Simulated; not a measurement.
Consider Ta.

Space group Fm-3m. Spin-orbit coupling, left out here, splits and shifts the levels of such heavy elements, by tenths of an eV up to several eV. This isn't the usual form at ambient conditions.

```
Ta
1.0
     4.22000    0.00000    0.00000
     0.00000    4.22000    0.00000
     0.00000    0.00000    4.22000
Ta
4
Direct
  0.00000 0.00000 0.00000
  0.50000 0.50000 0.00000
  0.50000 0.00000 0.50000
  0.00000 0.50000 0.50000
```

All numbers below come from an electronic-structure code, DFT PBE, scalar-relativistic, plane waves, PAW.

What makes up the frontier states of this crystal?

Answer. The calculation finds no gap at the Fermi level.
The states at the Fermi level: Ta 5d (90 %) by Löwdin projection on a minimal orbital set.

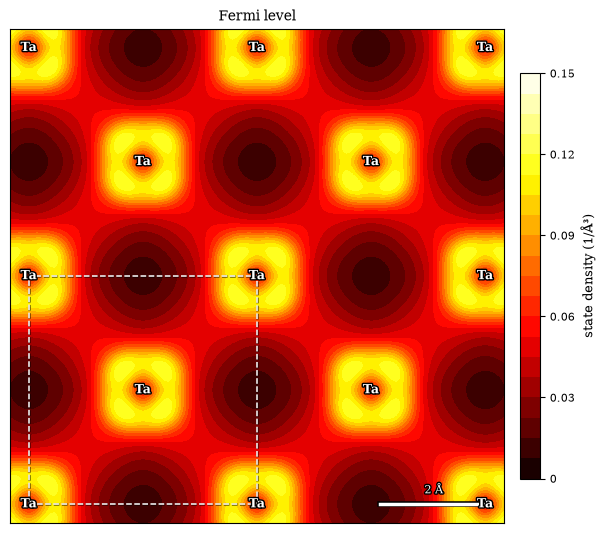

Computed densities of these states (window −0.25 to +0.25 eV about the Fermi level) on the (001) plane of the conventional cell.

The plotted fields are those of the smooth pseudo-waves, so they aren't physical inside the PAW spheres.

The run took 0.6 s on 2 threads of Intel(R) Xeon(R) 6975P-C (Granite Rapids), on a shared host, peak memory 0.34 GiB.
